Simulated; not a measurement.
# LaGe3Rh: elastic constants, part 2 of 4

The task, for LaGe3Rh: relax the cell, tighten the relaxation for response calculations and get the elastic tensor.

DFT PBEsol, scalar-relativistic, plane waves, PAW. The steps go on from the part before.

## (3) Relaxing cell and atoms

The input, input.yaml:

```yaml
crystal:
  lattice:
    - [-2.2160949951, 2.2160949951, 5.0506525313]
    - [2.2160949951, -2.2160949951, 5.0506525313]
    - [2.2160949951, 2.2160949951, -5.0506525313]
  atoms:
    - { symbol: La, position: [0.57868442, 0.57868442, 0.0] }
    - { symbol: Ge, position: [0.34192515, 0.84192515, 0.5] }
    - { symbol: Ge, position: [0.84192515, 0.34192515, 0.5] }
    - { symbol: Ge, position: [0.00037862, 0.00037862, 0.0] }
    - { symbol: Rh, position: [0.23887923, 0.23887923, 0.0] }
basis:
  ecutwfc: 420
kpoints:
  mp_grid: { grid: [12, 12, 12] }
hamiltonian:
  xc: pbesol
scf:
  occupations: { method: gaussian, width: 0.1 }
output:
  forces: true
  stress: true
  eigenvalues: true
  write_density: true
  write_potential: true
  elf: true
  volumetric_format: npy
relax:
  adjacent_minimum: "off"
  f_tol: 0.005
  max_steps: 80
  cell: { stress_tol: 0.05 }
```

Run with:

```
dft run input.yaml --threads 2 --pin off --max-ram 5120MiB --backend cpu --events-out ev --progress --plain --runs-dir out
```

Log:

```text
Warning: RAYON_NUM_THREADS=2 ignored (pool sized by the plan → 2); use --threads N
Engine: dft, aarch64-unknown-linux-gnu
Pseudopotentials: kind: paw
Pseudopotential: La, paw, valence charge 11, recommended cutoff 420 eV (normal), La.paw
Pseudopotential: Ge, paw, valence charge 14, recommended cutoff 420 eV (normal), Ge.paw
Pseudopotential: Rh, paw, valence charge 17, recommended cutoff 420 eV (normal), Rh.paw
Functional definition: PBEsol
  exchange = pbesol_x
  correlation = pbesol_c
Crystal: 5 atoms, lattice volume = 99.217 Å³
Basis set: ecut = 420 eV, 1961 PW (Γ), exchange–correlation on 80×80×80 points (8 copies of the dense FFT grid, shifted against one another)
Bands: 42, of which v1, the nominal top of the filled ones, is band 35 counted from 1 (34 counted from 0)
Symmetry: 8 space group operations
Space group: I4mm (ITA 107), of the structure as read, at distance tolerance 4.6e-5 Å
k-points: 163 of 1728 (time reversal used)
Non-local potential: La, projectors of the file, l = 0: 3, l = 1: 2, l = 2: 2, l = 3: 3
Non-local potential: Ge, projectors of the file, l = 0: 2, l = 1: 2, l = 2: 3, l = 3: 1
Non-local potential: Rh, projectors of the file, l = 0: 3, l = 1: 2, l = 2: 2, l = 3: 1
PAW form: soft (Blöchl's): semilocal exchange-correlation on the pseudo side does not see the compensation charge
PAW frozen core: La, regenerated for the run's functional, and the local potential with it (the file was generated under x = pbe(κ = 0.804, μ = 0.2195149727645171), c = pbe(β = 0.06672455060314922))
PAW frozen core: Ge, regenerated for the run's functional, and the local potential with it (the file was generated under x = pbe(κ = 0.804, μ = 0.2195149727645171), c = pbe(β = 0.06672455060314922))
PAW frozen core: Rh, regenerated for the run's functional, and the local potential with it (the file was generated under x = pbe(κ = 0.804, μ = 0.2195149727645171), c = pbe(β = 0.06672455060314922))
PAW one-centre angular grid: La, 590 points (default); XC on 64 Gauss nodes
PAW one-centre angular grid: Ge, 590 points (default); XC on 64 Gauss nodes
PAW one-centre angular grid: Rh, 590 points (default); XC on 64 Gauss nodes
Initial density: superposition of atomic densities (neutral atoms: chi_scale 0, normalization atom), corrected by the library's trained network
Initial wavefunctions: pseudopotential atomic-orbital guess
Functional: x = pbesol(κ = 0.804, μ = 0.12345679012345678), c = pbesol(β = 0.046)
SCF iter   1: F=—  HF=-25264.593072 eV  |F-HF|=—  |Δ(HF+E_count)|=         —  Δρ=6.96e-3  dr2=6.71e-2  ethr=1.77e-3  ⟨swp⟩=5.4  Hψ=22050  notcnv=0
preconditioner: auto → Kerker (q_TF=auto, 2.574 Å⁻¹)  [metal: Δε(μ)=0.006 eV  Ē_g=17.153 eV  σ=0.100 eV  W_gap=0.03  n_scr=32 (ndim 8)  ℏωp=28.9 eV  f_vac=0.000  D(μ)=1.71/eV (n_scr^D=10)]
SCF iter   2: F=—  HF=-25264.586165 eV  |F-HF|=—  |Δ(HF+E_count)|=   6.91e-3  Δρ=3.02e-3  dr2=1.05e-2  ethr=9.58e-5  ⟨swp⟩=2.0  Hψ=13770  notcnv=0  defer=291
SCF iter   3: F=—  HF=-25264.585349 eV  |F-HF|=—  |Δ(HF+E_count)|=   8.16e-4  Δρ=1.45e-3  dr2=1.76e-3  ethr=1.51e-5  ⟨swp⟩=2.0  Hψ=8619  notcnv=0  defer=291
SCF iter   4: F=—  HF=-25264.585274 eV  |F-HF|=—  |Δ(HF+E_count)|=   7.55e-5  Δρ=2.69e-4  dr2=1.37e-4  ethr=2.52e-6  ⟨swp⟩=2.1  Hψ=8871  notcnv=0  defer=291
SCF iter   5: F=—  HF=-25264.585231 eV  |F-HF|=—  |Δ(HF+E_count)|=   4.26e-5  Δρ=1.52e-4  dr2=2.49e-5  ethr=1.96e-7  ⟨swp⟩=2.0  Hψ=11990  notcnv=0  defer=291
SCF iter   6: F=—  HF=-25264.585231 eV  |F-HF|=—  |Δ(HF+E_count)|=   3.95e-7  Δρ=4.03e-5  dr2=2.04e-6  ethr=3.55e-8  ⟨swp⟩=2.0  Hψ=11487  notcnv=0  defer=287
SCF iter   7: F=—  HF=-25264.585230 eV  |F-HF|=—  |Δ(HF+E_count)|=   8.23e-7  Δρ=1.65e-5  dr2=4.23e-7  ethr=2.91e-9  ⟨swp⟩=2.0  Hψ=11637  notcnv=0  defer=270
SCF iter   8: F=-25264.585230 eV  HF=-25264.585230 eV  |F-HF|=1.25e-8  |Δ(HF+E_count)|=   7.02e-8  Δρ=3.95e-6  dr2=2.22e-8  ethr=1.43e-10  ⟨swp⟩=14.0  Hψ=51345  notcnv=0
SCF 1 converged in 8 iterations: F = -25264.585230 eV  dr2 = 2.22e-8
relax step   1: F+E_penalty+E_count = -25264.58522976 eV  Δ(F+E_penalty+E_count) = +0.000e0 eV  max|allowed force component| = 7.137e-2 eV/Å  Δτ_max = 0.0000 Å  P = -2.495 GPa  Ω = 99.217 Å³  (8 SCF iters, dr2 threshold 1.00e-7 eV, accepted)
Crystal: 5 atoms, lattice volume = 95.938 Å³
Basis set: ecut = 420 eV, 1897 PW (Γ), exchange–correlation on 80×80×80 points (8 copies of the dense FFT grid, shifted against one another)
Initial density: handed on by an earlier stage of this run
Initial wavefunctions: those handed on with the density
iter 1 solved again at ethr=7.28e-5 eV; its pass at ethr=3.10e-3 eV (dr2=5.09e-2 eV) is discarded
SCF iter   1: F=—  HF=-25264.607549 eV  |F-HF|=—  |Δ(HF+E_count)|=         —  Δρ=5.08e-3  dr2=5.13e-2  ethr=7.28e-5  ⟨swp⟩=1.4  Hψ=34100  notcnv=0
preconditioner: auto → Kerker (q_TF=auto, 2.589 Å⁻¹)  [metal: Δε(μ)=0.017 eV  Ē_g=17.278 eV  σ=0.100 eV  W_gap=0.09  n_scr=32 (ndim 8)  ℏωp=29.4 eV  f_vac=0.000  D(μ)=1.70/eV (n_scr^D=10)]
SCF iter   2: F=—  HF=-25264.601529 eV  |F-HF|=—  |Δ(HF+E_count)|=   6.02e-3  Δρ=2.46e-3  dr2=6.73e-3  ethr=7.28e-5  ⟨swp⟩=2.0  Hψ=9454  notcnv=0
SCF iter   3: F=—  HF=-25264.600817 eV  |F-HF|=—  |Δ(HF+E_count)|=   7.12e-4  Δρ=9.78e-4  dr2=1.72e-3  ethr=9.61e-6  ⟨swp⟩=2.0  Hψ=10222  notcnv=0
SCF iter   4: F=—  HF=-25264.600424 eV  |F-HF|=—  |Δ(HF+E_count)|=   3.93e-4  Δρ=2.08e-4  dr2=1.08e-4  ethr=2.46e-6  ⟨swp⟩=2.0  Hψ=10435  notcnv=0
SCF iter   5: F=—  HF=-25264.600405 eV  |F-HF|=—  |Δ(HF+E_count)|=   1.88e-5  Δρ=9.60e-5  dr2=1.27e-5  ethr=1.54e-7  ⟨swp⟩=2.0  Hψ=11970  notcnv=0
SCF iter   6: F=—  HF=-25264.600401 eV  |F-HF|=—  |Δ(HF+E_count)|=   4.46e-6  Δρ=3.57e-5  dr2=1.69e-6  ethr=1.81e-8  ⟨swp⟩=2.0  Hψ=11745  notcnv=0
SCF iter   7: F=-25264.600400 eV  HF=-25264.600400 eV  |F-HF|=3.42e-8  |Δ(HF+E_count)|=   3.20e-7  Δρ=8.04e-6  dr2=9.79e-8  ethr=7.14e-10  ⟨swp⟩=11.5  Hψ=54933  notcnv=0
SCF 2 converged in 7 iterations: F = -25264.600400 eV  dr2 = 9.79e-8
  Residual-converged pass: ⟨swp⟩=1.0  Hψ=7499  notcnv=0  max |occ|·‖R‖ = 6.9e-9 eV (tolerance 1.0e-8 eV)  dr2=9.79e-8  dr2_onsite=9.36e-9  max |Δocc| = 1.3e-10
relax step   2: F+E_penalty+E_count = -25264.60040022 eV  Δ(F+E_penalty+E_count) = -1.517e-2 eV  max|allowed force component| = 2.349e-2 eV/Å  Δτ_max = 0.0081 Å  P = +1.138 GPa  Ω = 95.938 Å³  energy of the carried Pulay correction = +6.832e-4 eV  (7 SCF iters, dr2 threshold 5.00e-7 eV, accepted)
Crystal: 5 atoms, lattice volume = 96.963 Å³
Basis set: ecut = 420 eV, 1929 PW (Γ), exchange–correlation on 80×80×80 points (8 copies of the dense FFT grid, shifted against one another)
iter 1 solved again at ethr=7.94e-6 eV; its pass at ethr=3.10e-3 eV (dr2=5.56e-3 eV) is discarded
SCF iter   1: F=—  HF=-25264.604643 eV  |F-HF|=—  |Δ(HF+E_count)|=         —  Δρ=1.68e-3  dr2=5.97e-3  ethr=7.94e-6  ⟨swp⟩=2.0  Hψ=30135  notcnv=0
preconditioner: auto → Kerker (q_TF=auto, 2.584 Å⁻¹)  [metal: Δε(μ)=0.015 eV  Ē_g=17.324 eV  σ=0.100 eV  W_gap=0.09  n_scr=32 (ndim 8)  ℏωp=29.2 eV  f_vac=0.000  D(μ)=1.73/eV (n_scr^D=10)]
SCF iter   2: F=—  HF=-25264.603946 eV  |F-HF|=—  |Δ(HF+E_count)|=   6.97e-4  Δρ=8.20e-4  dr2=7.53e-4  ethr=7.94e-6  ⟨swp⟩=2.0  Hψ=8306  notcnv=0
SCF iter   3: F=—  HF=-25264.603864 eV  |F-HF|=—  |Δ(HF+E_count)|=   8.20e-5  Δρ=3.48e-4  dr2=2.46e-4  ethr=1.08e-6  ⟨swp⟩=2.0  Hψ=8109  notcnv=0
SCF iter   4: F=—  HF=-25264.603805 eV  |F-HF|=—  |Δ(HF+E_count)|=   5.88e-5  Δρ=7.88e-5  dr2=1.79e-5  ethr=3.52e-7  ⟨swp⟩=2.0  Hψ=9115  notcnv=0
SCF iter   5: F=—  HF=-25264.603801 eV  |F-HF|=—  |Δ(HF+E_count)|=   4.04e-6  Δρ=3.61e-5  dr2=2.05e-6  ethr=2.55e-8  ⟨swp⟩=2.0  Hψ=12122  notcnv=0
SCF iter   6: F=-25264.603800 eV  HF=-25264.603800 eV  |F-HF|=1.70e-7  |Δ(HF+E_count)|=   7.79e-7  Δρ=1.53e-5  dr2=3.12e-7  ethr=7.14e-10  ⟨swp⟩=11.2  Hψ=63387  notcnv=0
SCF 3 converged in 6 iterations: F = -25264.603800 eV  dr2 = 3.12e-7
  Residual-converged pass: ⟨swp⟩=1.0  Hψ=7500  notcnv=0  max |occ|·‖R‖ = 7.1e-9 eV (tolerance 1.0e-8 eV)  dr2=3.12e-7  dr2_onsite=5.39e-8  max |Δocc| = 2.9e-10
relax step   3: F+E_penalty+E_count = -25264.60379988 eV  Δ(F+E_penalty+E_count) = -3.400e-3 eV  max|allowed force component| = 9.062e-3 eV/Å  Δτ_max = 0.0033 Å  P = -0.056 GPa  Ω = 96.963 Å³  energy of the carried Pulay correction = +4.671e-4 eV  (6 SCF iters, dr2 threshold 5.00e-7 eV, accepted)
Crystal: 5 atoms, lattice volume = 96.926 Å³
iter 1 solved again at ethr=3.82e-8 eV; its pass at ethr=3.10e-3 eV (dr2=2.68e-5 eV) is discarded
SCF iter   1: F=—  HF=-25264.603827 eV  |F-HF|=—  |Δ(HF+E_count)|=         —  Δρ=1.21e-4  dr2=2.86e-5  ethr=3.82e-8  ⟨swp⟩=2.1  Hψ=31709  notcnv=0
preconditioner: auto → Kerker (q_TF=auto, 2.584 Å⁻¹)  [metal: Δε(μ)=0.011 eV  Ē_g=17.305 eV  σ=0.100 eV  W_gap=0.06  n_scr=32 (ndim 8)  ℏωp=29.2 eV  f_vac=0.000  D(μ)=1.72/eV (n_scr^D=10)]
SCF iter   2: F=—  HF=-25264.603825 eV  |F-HF|=—  |Δ(HF+E_count)|=   2.87e-6  Δρ=6.37e-5  dr2=6.13e-6  ethr=3.82e-8  ⟨swp⟩=2.0  Hψ=8296  notcnv=0
SCF iter   3: F=—  HF=-25264.603825 eV  |F-HF|=—  |Δ(HF+E_count)|=   2.28e-7  Δρ=3.28e-5  dr2=2.85e-6  ethr=8.76e-9  ⟨swp⟩=2.0  Hψ=8058  notcnv=0
SCF iter   4: F=—  HF=-25264.603824 eV  |F-HF|=—  |Δ(HF+E_count)|=   6.96e-7  Δρ=1.33e-5  dr2=5.20e-7  ethr=4.07e-9  ⟨swp⟩=2.0  Hψ=8996  notcnv=0
SCF iter   5: F=—  HF=-25264.603824 eV  |F-HF|=—  |Δ(HF+E_count)|=   1.47e-7  Δρ=4.71e-6  dr2=4.07e-8  ethr=7.44e-10  ⟨swp⟩=2.0  Hψ=11835  notcnv=0
SCF iter   6: F=-25264.603824 eV  HF=-25264.603824 eV  |F-HF|=1.38e-9  |Δ(HF+E_count)|=   1.82e-8  Δρ=2.16e-6  dr2=3.82e-9  ethr=3.44e-11  ⟨swp⟩=7.8  Hψ=42104  notcnv=0
SCF 4 converged in 6 iterations: F = -25264.603824 eV  dr2 = 3.82e-9
relax step   4: F+E_penalty+E_count = -25264.60382387 eV  Δ(F+E_penalty+E_count) = -2.400e-5 eV  max|allowed force component| = 4.288e-3 eV/Å  Δτ_max = 0.0010 Å  P = -0.005 GPa  Ω = 96.926 Å³  energy of the carried Pulay correction = +4.748e-4 eV  (6 SCF iters, dr2 threshold 2.41e-8 eV, accepted)
Initial wavefunctions: pseudopotential atomic-orbital guess (no wavefunctions were taken with the density)
iter 1 solved again at ethr=1.76e-7 eV; its pass at ethr=3.10e-3 eV (dr2=1.23e-4 eV) is discarded
SCF iter   1: F=—  HF=-25264.603341 eV  |F-HF|=—  |Δ(HF+E_count)|=         —  Δρ=2.36e-5  dr2=8.92e-8  ethr=1.76e-7  ⟨swp⟩=3.9  Hψ=42669  notcnv=0
preconditioner: auto → Kerker (q_TF=auto, 2.584 Å⁻¹)  [metal: Δε(μ)=0.012 eV  Ē_g=17.306 eV  σ=0.100 eV  W_gap=0.06  n_scr=32 (ndim 8)  ℏωp=29.2 eV  f_vac=0.000  D(μ)=1.72/eV (n_scr^D=10)]
SCF iter   2: F=—  HF=-25264.603344 eV  |F-HF|=—  |Δ(HF+E_count)|=   2.50e-6  Δρ=1.52e-5  dr2=7.07e-8  ethr=1.27e-10  ⟨swp⟩=2.3  Hψ=12688  notcnv=0
SCF iter   3: F=—  HF=-25264.603344 eV  |F-HF|=—  |Δ(HF+E_count)|=   1.99e-8  Δρ=5.76e-6  dr2=1.12e-8  ethr=1.01e-10  ⟨swp⟩=2.5  Hψ=12571  notcnv=0
SCF iter   4: F=—  HF=-25264.603344 eV  |F-HF|=—  |Δ(HF+E_count)|=   3.04e-9  Δρ=8.24e-7  dr2=5.09e-10  ethr=1.60e-11  ⟨swp⟩=2.6  Hψ=12449  notcnv=0
SCF iter   5: F=—  HF=-25264.603344 eV  |F-HF|=—  |Δ(HF+E_count)|=  1.16e-10  Δρ=1.77e-7  dr2=5.68e-11  ethr=1.00e-12  ⟨swp⟩=2.0  Hψ=12255  notcnv=0
SCF iter   6: F=-25264.603344 eV  HF=-25264.603344 eV  |F-HF|=3.64e-11  |Δ(HF+E_count)|=  7.28e-12  Δρ=1.60e-7  dr2=3.54e-11  ethr=1.00e-12  ⟨swp⟩=6.2  Hψ=32665  notcnv=0
SCF 5 converged in 6 iterations: F = -25264.603344 eV  dr2 = 3.54e-11
relax step   5: F+E_penalty+E_count = -25264.60334375 eV  Δ(F+E_penalty+E_count) = +4.801e-4 eV  max|allowed force component| = 4.127e-3 eV/Å  Δτ_max = 0.0000 Å  P = -0.003 GPa  Ω = 96.926 Å³  stress off target by 3.35e-3 GPa  SCF on the basis re-selected at this cell (its energy is not comparable with the rows above)  (6 SCF iters)
basis re-selected at this cell: Δ(F+E_penalty+E_count) = +4.801e-4 eV, ΔP = +0.002 GPa vs the last step (what re-selecting the basis moved, of the pressure what is left beyond the Pulay correction that the steps carried, after the strain that the cell walked since its last selection, with what the two solves' SCF thresholds leave and, on support functions, any second-order correction that the steps lacked; it is no measure of the basis error at this ecutwfc). This SCF's stress stands 3.35e-3 GPa from its target on what of the cell is left free (relax.cell.stress_tol is 5.00e-2 GPa) and its largest allowed force component is 4.13e-3 eV/Å (relax.f_tol is 5.00e-3 eV/Å): within both
SCF converged after 6 iterations
Free energy (F): -25264.603344 eV
Harris-Foulkes:  -25264.603344 eV  (|F-HF|=3.64e-11)
Internal energy: -25264.594725 eV  (E = F + TS)
E sigma→0 (E₀):  -25264.599035 eV
Entropy (-TS):   -0.008618 eV (-1.724 meV/atom)
Fermi energy:    13.926227 eV
--- Per-component energies (eV) ---
  E_band       = -463.556592
  E_kinetic    = 1105.655181
  E_local      = -9452.225794  (includes V_loc(G=0)·N_el)
  E_nonlocal   = 1713.228915
  E_hartree    = 4034.379892
  E_xc         = -587.659809
  E_vxc        = -624.387070  (∫ρ·V_xc dr)
  E_paw        = -14789.312409  (= ΣΔE_a)
  E_vpaw       = -1274.588970  (= ΣTr[D̂ρ^β])
  E_aug_tail   = 0.001649  (compensation charges beyond the density's cutoff)
  E_ewald      = -7291.861868
  E_core_change = 3.199518  (= ΣΔE_core)
  E_smearing   = -0.008618  (= −TS)
  E_closure    = 0.000000  (closes the sum)
  Σ components = -25264.603344   (vs F -25264.603344, Δ=0.00e0)
--- Forces (eV/Å), atoms counted from 1 ---
  atom   1  La     0.00000000     0.00000000     0.00190217
  atom   2  Ge     0.00000000     0.00000000    -0.00236871
  atom   3  Ge    -0.00000000     0.00000000    -0.00236871
  atom   4  Ge    -0.00000000    -0.00000000     0.00412699
  atom   5  Rh    -0.00000000    -0.00000000    -0.00129376
  max |Σ_I F_I| component: 2.03e-6 eV/Å
--- Stress (GPa, compression-positive) ---
       -0.002377      -0.000000      -0.000000
       -0.000000      -0.002377      -0.000000
       -0.000000       0.000000      -0.003354
  P = ⅓ Tr σ = -0.0027 GPa (-0.027 kbar)
--- Band table (eV; the first three rows and the last of 163) ---
  k-point 0: bands = ["-64.5664", "-32.5393", "-32.5393", "-32.5246", "-18.7123", "-10.6806", "-10.6729", "-10.6485", "-10.6485", "-10.6366", "-10.5644", "-10.5572", "-10.5508", "-10.5443", "-10.5443", "-10.5075", "-10.4725", "-10.4666", "-10.4499", "-10.4499", "-2.5802", "-2.3995", "-2.3995", "1.9254", "6.6590", "6.7577", "9.1934", "9.1934", "10.4540", "10.7694", "11.2292", "11.4321", "12.3768", "12.3768", "14.0551", "14.0551", "14.8639", "15.2758", "15.8923", "15.9186", "15.9186", "16.0722"]
  k-point 1: bands = ["-64.5664", "-32.5395", "-32.5395", "-32.5245", "-18.7107", "-10.6800", "-10.6692", "-10.6487", "-10.6468", "-10.6382", "-10.5630", "-10.5612", "-10.5498", "-10.5475", "-10.5440", "-10.5065", "-10.4729", "-10.4678", "-10.4502", "-10.4497", "-2.5763", "-2.4257", "-2.4146", "2.0521", "6.5397", "6.6619", "9.0437", "9.2935", "10.6145", "11.0288", "11.1572", "11.3708", "12.4440", "12.5448", "13.3113", "13.7468", "15.2007", "15.4322", "15.8959", "15.9003", "15.9206", "16.0832"]
  k-point 2: bands = ["-64.5663", "-32.5398", "-32.5398", "-32.5243", "-18.7063", "-10.6788", "-10.6585", "-10.6497", "-10.6429", "-10.6420", "-10.5722", "-10.5591", "-10.5550", "-10.5471", "-10.5430", "-10.5043", "-10.4736", "-10.4705", "-10.4513", "-10.4494", "-2.5690", "-2.4846", "-2.4559", "2.4059", "6.0781", "6.6146", "8.8729", "9.5120", "10.7103", "10.9444", "11.2844", "11.5322", "12.2865", "12.5696", "12.9032", "13.5465", "15.4617", "15.6154", "15.8516", "15.8874", "15.9344", "16.0992"]
  k-point 162: bands = ["-64.5664", "-32.5393", "-32.5393", "-32.5246", "-18.7106", "-10.6816", "-10.6726", "-10.6487", "-10.6487", "-10.6362", "-10.5604", "-10.5572", "-10.5528", "-10.5442", "-10.5442", "-10.5079", "-10.4714", "-10.4683", "-10.4494", "-10.4494", "-2.7401", "-2.4091", "-2.4091", "2.7222", "5.5595", "6.5416", "9.6562", "9.6562", "9.6914", "11.2678", "11.5392", "11.5392", "11.7563", "13.7762", "14.8231", "14.8231", "14.9813", "15.2855", "15.6926", "15.8646", "15.9474", "15.9474"]
--- Relaxed structure (4 steps of the walk, 4 accepted, 1 SCFs on fresh bases) ---
  F+E_penalty+E_count = -25264.60334375 eV   max|allowed force component| = 4.127e-3 eV/Å   (the final SCF, on the basis selected at the relaxed cell)
  cell:  # Å, volume = 96.9261 Å³
    - [-2.1991061997219554, 2.1991061997219554, 5.010584836491851]
    - [2.1991061997219554, -2.1991061997219554, 5.010584836491851]
    - [2.1991061997219554, 2.1991061997219554, -5.010584836491851]
  atoms:
    - { symbol: La, position: [0.5794880525085974, 0.5794880525085974, -2.5450621112956432e-18] }
    - { symbol: Ge, position: [0.34192731861096853, 0.8419273186109685, 0.49999999999999994] }
    - { symbol: Ge, position: [0.8419273186109685, 0.34192731861096853, 0.49999999999999994] }
    - { symbol: Ge, position: [-1.0031563519645261e-5, -1.0031563519645434e-5, -1.720446091783832e-19] }
    - { symbol: Rh, position: [0.23845991183298537, 0.23845991183298537, -1.3794015205959528e-18] }
```

It took 4.2 min on 2 threads of Arm Neoverse V1, shared host; peak memory 0.79 GiB.

Step by step:

| step | energy from step 1 (eV/cell) | largest force component (eV/Å) | pressure (GPa) | volume (Å³) |
| --- | --- | --- | --- | --- |
| 1 | 0.0000 | 0.0714 | -2.50 | 99.22 |
| 2 | -0.0152 | 0.0235 | 1.14 | 95.94 |
| 3 | -0.0186 | 0.0091 | -0.06 | 96.96 |
| 4 | -0.0186 | 0.0043 | 0.00 | 96.93 |
| 5 | -0.0181 | 0.0041 | 0.00 | 96.93 |

Step 1 is the start. Step 5 repeats the geometry before it on a plane-wave basis chosen anew for that cell, so its energy need not be comparable with the rows above.

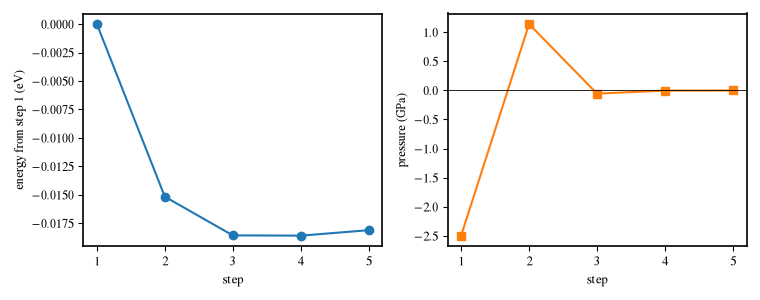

Energy and pressure along the relaxation.

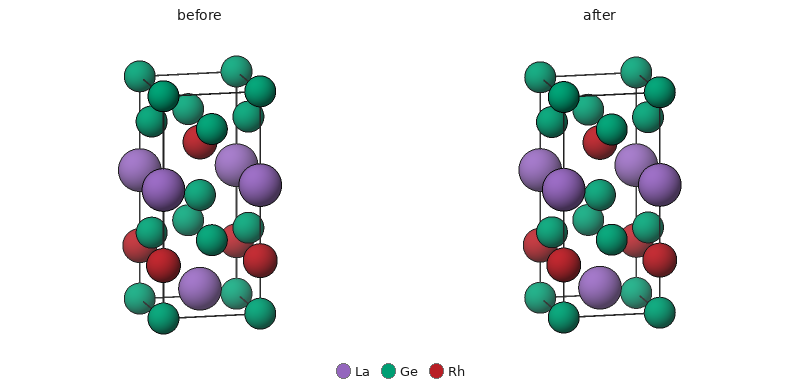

The structure before (left) and after (right) the relaxation, drawn at the same scale. The change is too small to see at this scale.

Lengths and angles in the start's conventional setting:

|  | before | after | change |
| --- | --- | --- | --- |
| a (Å) | 4.432 | 4.398 | -0.8 % |
| b (Å) | 4.432 | 4.398 | -0.8 % |
| c (Å) | 10.101 | 10.021 | -0.8 % |
| volume (Å³/atom) | 19.84 | 19.39 | -2.3 % |
| shortest distance (Å) | 2.409 | 2.390 | -0.8 % |
| space group (0.01 Å) | I4mm | I4mm | same |

The run keeps the 8 symmetry operations of the start, so it could not have lowered the symmetry.

Axes a, b and c in the maps are those of this run's conventional cell (a, b, c = 4.398, 4.398, 10.021 Å).

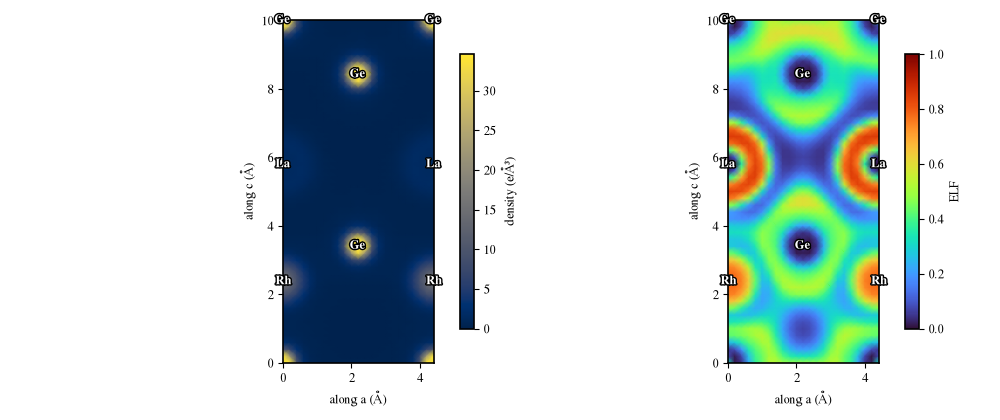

Density (left) and ELF (right) in a lattice plane of the grid's cell (edges 4.40 and 10.02 Å, at 0.000 of the third edge), which holds La and Ge and Rh. Only atoms in the plane are labelled; the density scale stops at 34.62 e/Å³. Both are smooth fields of the valence electrons: close to the nuclei they are not physical.

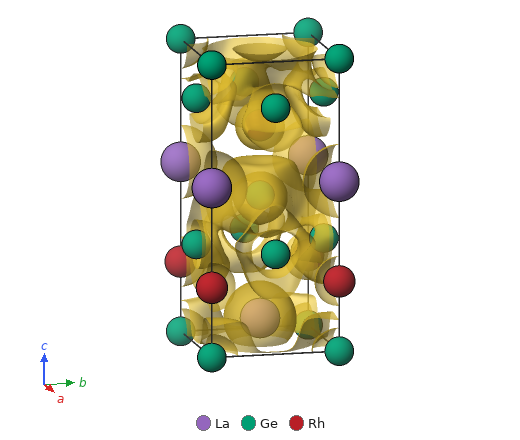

Surface of ELF = 0.41, drawn in one cell.

The highest ELF values outside the cores: 0.60 beside Ge, off the lines to its neighbours, 1.3 Å from Ge; 0.47 on the Ge–Rh line, 1.0 Å from Ge.

(Continued in part 3 of 4.)
